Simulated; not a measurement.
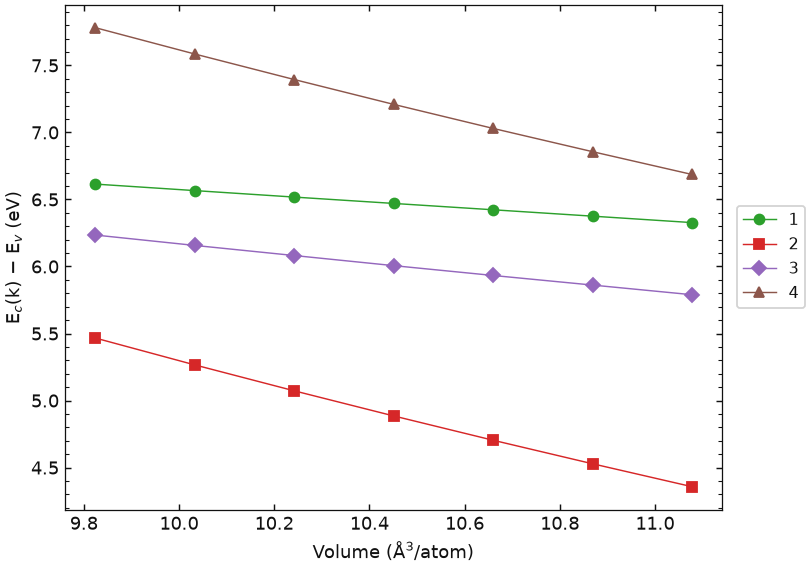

Lowest conduction level at each named k point, counted from the valence-band top at Γ. The curves are numbered.

System: wurtzite AlN, space group P6_3mc (No. 186), 4 atoms in the cell. The cell is scaled at fixed shape and fractional positions. At 10.45 Å³/atom, a = 3.113 Å, c = 4.981 Å (hexagonal axes). r2SCAN, all-electron LAPW, no spin polarisation, no spin-orbit coupling, 10×10×6 k mesh, Fermi-Dirac smearing of 0.05 eV.

### Which curve belongs to which k point: A, L, M and Γ?

1 is M; 2 is Γ; 3 is L; 4 is A. Γ falls by 1.11 eV, L falls by 0.44 eV, M falls by 0.28 eV and A falls by 1.09 eV.

### Which of these conduction levels is lowest, and does that change?

The lowest is the one at Γ, over the whole range, so among these points the gap stays direct.

LDA, GGA and most meta-GGA functionals understate gaps.

Timing: 7 timed runs behind this (inputs of 4 atoms) needed 16 to 25 s of wall time each (median 25 s), on 2 threads of AMD EPYC 7B13 (Zen 3) or AMD EPYC 7R43 (Zen 3). The hosts were shared, and the program was a development build.
